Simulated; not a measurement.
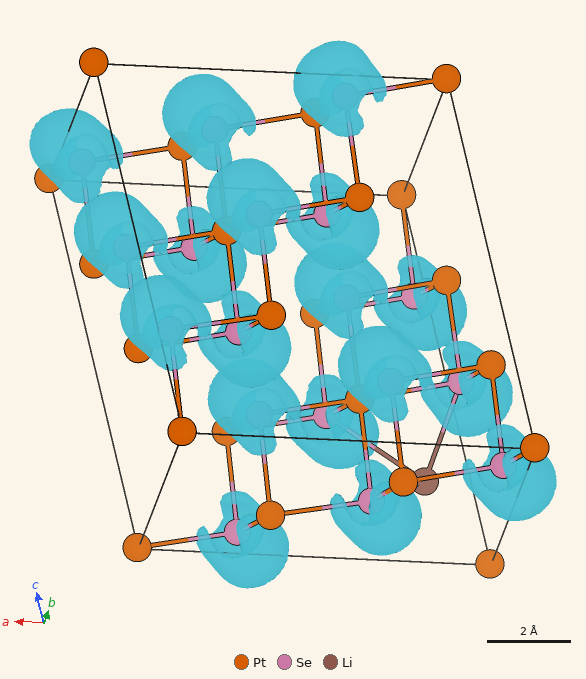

LiPt₉Se₁₈ (cell with a defect). Isosurface of the electron localisation function at 0.75 (cyan), seen at an oblique angle. Core shells and regions of very low density are left out. Sticks mark near contacts.

Spin-polarised.

Level of theory: DFT PBE, scalar-relativistic, plane waves, PAW.

The calculation's input:

```
crystal:
  lattice:
    - [-5.6273392766, -3.2489458462, 6.5013337589]
    - [5.6273392766, -3.2489458462, 6.5013337589]
    - [0.0, 6.4978916924, 6.5013337589]
  atoms:
    - { symbol: Pt, position: [0.6666666667, 0.3333333333, 0.0] }
    - { symbol: Pt, position: [0.6666666667, 0.0, 0.3333333333] }
    - { symbol: Pt, position: [0.3333333333, 0.6666666667, 0.0] }
    - { symbol: Pt, position: [1.0034045812, 0.996118653, 0.0023132597], spin: 0.111 }
    - { symbol: Pt, position: [0.3281681542, 0.3374004329, 0.3402184235], spin: 0.111 }
    - { symbol: Pt, position: [0.6666666667, 0.6666666667, 0.6666666667] }
    - { symbol: Pt, position: [0.3333333333, 0.0, 0.6666666667] }
    - { symbol: Pt, position: [1.0, 0.6666666667, 0.3333333333] }
    - { symbol: Pt, position: [1.0, 0.3333333333, 0.6666666667] }
    - { symbol: Se, position: [0.7107880402, 0.7107880402, 0.3774547068] }
    - { symbol: Se, position: [0.7107880402, 0.3774547068, 0.7107880402] }
    - { symbol: Se, position: [0.3864467031, 0.0524462405, 0.3711160068], spin: 0.111 }
    - { symbol: Se, position: [0.0417367646, 0.3749619864, 0.3848818299], spin: 0.111 }
    - { symbol: Se, position: [0.3774547068, 0.7107880402, 0.7107880402] }
    - { symbol: Se, position: [0.7107880402, 0.0441213735, 0.0441213735] }
    - { symbol: Se, position: [0.3744603202, 0.3910558797, 0.0458572544], spin: 0.111 }
    - { symbol: Se, position: [0.0441213735, 0.0441213735, 0.7107880402] }
    - { symbol: Se, position: [0.0441213735, 0.7107880402, 0.0441213735] }
    - { symbol: Se, position: [0.6225452932, 0.2892119598, 0.2892119598] }
    - { symbol: Se, position: [0.6225452932, 0.9558786265, 0.6225452932] }
    - { symbol: Se, position: [0.2892119598, 0.6225452932, 0.2892119598] }
    - { symbol: Se, position: [0.9622549647, 0.9535239819, 0.2844013131], spin: 0.111 }
    - { symbol: Se, position: [0.2892119598, 0.2892119598, 0.6225452932] }
    - { symbol: Se, position: [0.6225452932, 0.6225452932, 0.9558786265] }
    - { symbol: Se, position: [0.2970314415, 0.9644196731, 0.9494232725], spin: 0.111 }
    - { symbol: Se, position: [0.9558786265, 0.6225452932, 0.6225452932] }
    - { symbol: Se, position: [0.945054116, 0.2964566733, 0.9570828628], spin: 0.111 }
    - { symbol: Li, position: [0.1723461128, 0.1611448211, 0.1665951385], spin: 0.111 }
  host:
    lattice:
      - [3.7515595178, 0.0, 0.0]
      - [-1.8757797589, 3.2489458462, 0.0]
      - [0.0, 0.0, 6.5013337589]
    atoms:
      - { symbol: Pt, position: [0.0, 0.0, 0.0] }
      - { symbol: Se, position: [0.6666666667, 0.3333333333, 0.7990307871] }
      - { symbol: Se, position: [0.3333333333, 0.6666666667, 0.2009692129] }
basis:
  ecutwfc: 420
  xc_grid: 2
kpoints:
  mp_grid: { grid: [2, 2, 2], shift: [0.5, 0.5, 0.5] }
hamiltonian:
  xc: pbe
scf:
  occupations: { method: gaussian, width: 0.01 }
output:
  forces: true
  stress: false
  eigenvalues: true
  populations: true
  charged_corrections:
    defect_position: [0.16666667, 0.16666667, 0.16666667]
    epsilon: [[17.6831, 0.0, 0.0], [0.0, 17.6831, 0.0], [0.0, 0.0, 5.238]]
  write_density: true
  write_potential: true
  elf: true
  volumetric_format: npy
magnetization:
  spin_polarized: true
relax:
  adjacent_minimum: "off"
  f_tol: 0.025
  max_steps: 45
```

Command:

```sh
dft run input.yaml --threads 4 --pin off --max-ram 10240MiB --backend cpu --events-out ev --progress --plain --runs-dir out
```

The fields are those of the run's last geometry, not of the input's.

> Where are the electrons localised?

At this value the surface marks out 18 regions wrapped around Se (the valence shell of each), counted in one cell of 28 atoms. Regions shared between cells count once. Profiles from the grid: Pt–Se (2.52 Å): the ELF is about 0.50 at the midpoint. Li–Se (2.90 Å): the ELF is about 0.70 at the midpoint.

Run time: the PBE relaxation behind this (28 atoms in its input) took 9.8 min of wall time on 4 threads of Arm Neoverse V2, with a peak memory of 4.1 GiB. The machine was shared, so the time is rough. The program was a development build.
